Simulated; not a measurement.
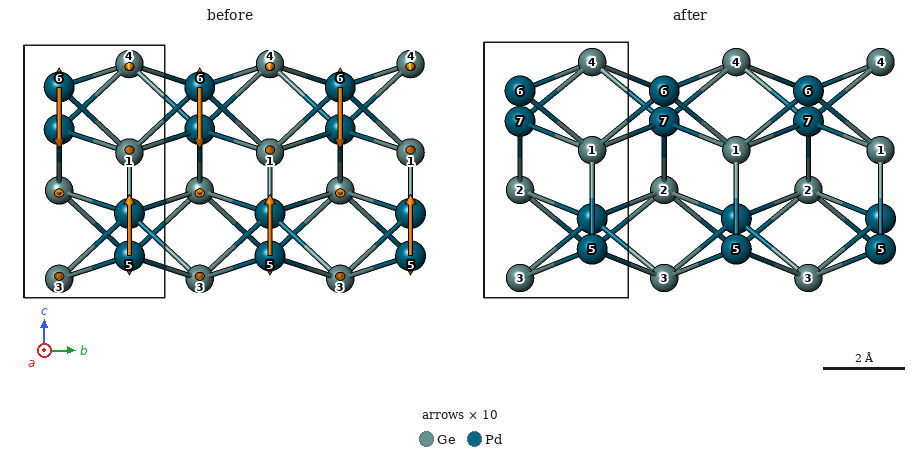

The structure of solid GePd (set up in Pnma) (coarse preliminary run) before (left) and after (right) a relaxation, at one scale. The orange arrows give the displacements (the part carried along by the change of the cell is left out), magnified 10 times.

Style: ball-and-stick. Shown: the cell of the calculation, repeated 1 × 3 × 1 with one cell outlined, along the a axis.

Theory: DFT PBE, scalar-relativistic, plane waves, PAW. (plane-wave cutoff 420 eV; k-point mesh 4 × 6 × 4; occupations gaussian; smearing width 0.1 eV; no spin polarisation; cell and atoms relaxed; force threshold 0.05 eV/Å; at most 80 steps)

Question: Summarise the run.

Answer: Over 3 accepted moves (4 points after the start) the energy falls by 111 meV per atom. Largest force component: 2.4 eV/Å at the start, 0.014 eV/Å at the end. The pressure goes from 10.43 to 0.13 GPa. At 1 point the geometry stayed and the basis and grid were re-selected for the new cell (energy shift of 0.3 meV per atom at most each time). The largest moves relative to the cell, 0.15 Å, are those of Pd atoms. Largest moves by element: Pd 0.15 Å, Ge 0.03 Å. Cell: a 5.782 → 5.854 Å (+1.2 %), b 3.481 → 3.571 Å (+2.6 %), c 6.259 → 6.330 Å (+1.1 %). Volume +5.0 %. Near-neighbour distances that change, for instance: Pd–Pd 2.711 → 3.000 Å, Ge–Pd 2.365 → 2.520 Å, Ge–Pd 2.542 → 2.646 Å, Ge–Pd 2.774 → 2.672 Å. Bond angles that change, for instance: Ge–Pd–Ge 82.8° → 88.3°, Pd–Ge–Pd 82.8° → 88.3°, Ge–Pd–Ge 152.6° → 157.1°. The space group stays Pnma (No. 62). The run took 45 s on 2 threads of Arm Neoverse V2 (shared host), peak memory 0.6 GiB.
